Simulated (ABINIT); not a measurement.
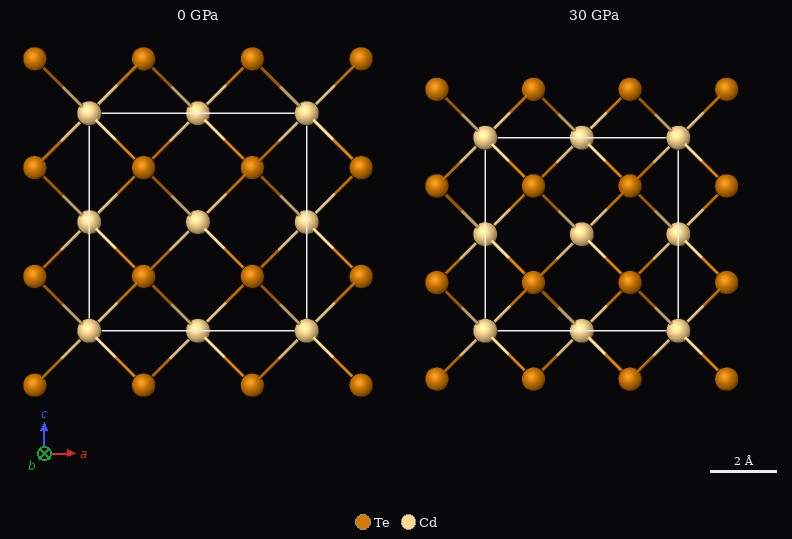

Solid CdTe (set up in F-43m), relaxed (cell and atoms) at several target pressures. The picture shows the first and the last member. Style: ball-and-stick. Shown: the conventional cell (4 times the calculation's cell), along the b axis. Lengths and directions refer to the drawn axes.

Computed with ABINIT 10.8.3: PBE, JTH PAW PBE v2.0. Set-up: plane-wave cutoff 598.7 eV; k-point mesh 7 × 7 × 7; occupations fermi-dirac; smearing width 0.05 eV; no spin polarisation.

| pressure (GPa) | volume (Å³/atom) | a (Å) |
| --- | --- | --- |
| 0 | 36.240 | 6.619 |
| 5 | 32.548 | 6.386 |
| 10 | 30.264 | 6.233 |
| 20 | ? | ? |
| 30 | 25.380 | 5.878 |

Q: One row is withheld. What does the calculation give there?

A: Murnaghan's form V = V₀(1 + B′P/B₀)^(−1/B′), with V₀ = 36.240 Å³ from the row at zero pressure, fits the other rows with B₀ = 37.3 GPa and B′ = 4.08 (largest miss 0.028 Å³). At 20 GPa it gives 36.240 × (1 + 4.08 × 20/37.3)^(−1/4.08) = 27.276 Å³ per atom. The calculation gives 27.300 Å³/atom (a = 6.022 Å). The estimate is 0.024 Å³/atom too low. From the first member to the last: Cd–Te 2.866 → 2.545 Å.

The whole series:

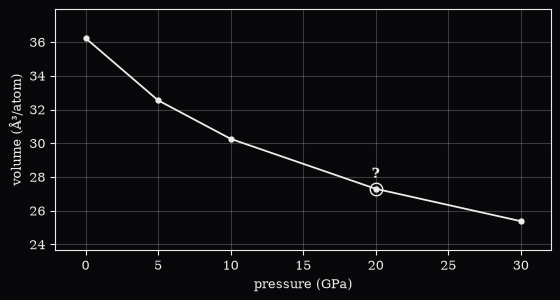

Whether another phase lies lower wasn't checked.

Run times: 5 timed runs behind this (PBE cell relaxation; inputs of 2 atoms) took 2.1 to 3.9 min of wall time each (median 3 min), on one thread of Arm Neoverse V1. Launch command: `abinit run.abi > log 2>&1`. The hosts were shared with other jobs, which can slow a run.
